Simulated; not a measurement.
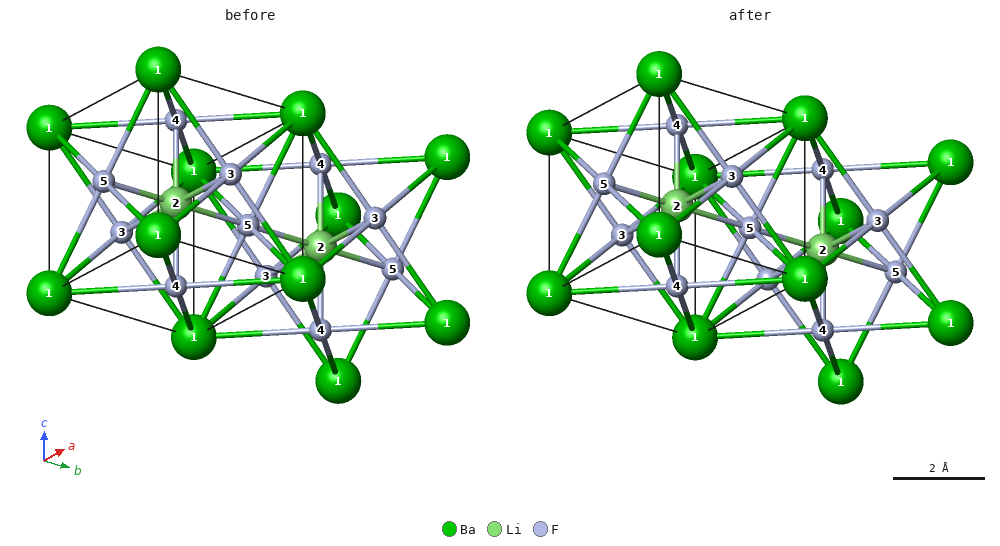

Left: solid BaLiF$_{3}$ (set up in Pm-3m). Right: the same structure after one change, at the same scale. Style: ball-and-stick. Shown: the cell of the calculation, repeated 1 × 2 × 1 with one cell outlined, from a free direction.

These are results of an electronic-structure code, DFT r2SCAN, scalar-relativistic, plane waves, PAW, not measurements. (plane-wave cutoff 500 eV; k-point mesh 6 × 6 × 6; occupations gaussian; smearing width 0.02 eV; no spin polarisation)

Which change leads from the left to the right?

Answer. Uniaxial strain along c, −3.0 %, is applied. The a and b axes and the atoms are relaxed.

What does the change do?

Answer. The volume changes by −1.4 %, with a = b 3.982 → 4.015 Å (+0.8 %), c 3.982 → 3.862 Å (−3.0 %). No atom moves by more than 0.005 Å relative to the cell. Some distances before and after: F–Li 1.991 → 1.931 to 2.008 Å, Ba–F 2.816 → 2.786 to 2.839 Å. The space group (tolerance 0.01 Å) goes from Pm-3m (No. 221) to P4/mmm (No. 123). It costs 4.3 meV per atom. Pressure: 0.0 GPa before, 1.2 GPa after. The principal stresses (compression positive) are 3.6 GPa along c and none across it.

Wall times with 5 atoms in the input, where recorded: r2SCAN single point, 6.8 s on one thread of AMD EPYC 7R43 (Zen 3); r2SCAN cell relaxation, 30 s on one thread of Arm Neoverse V2. Each time covers all that its run computed. The hosts were shared, and the program was a development build.
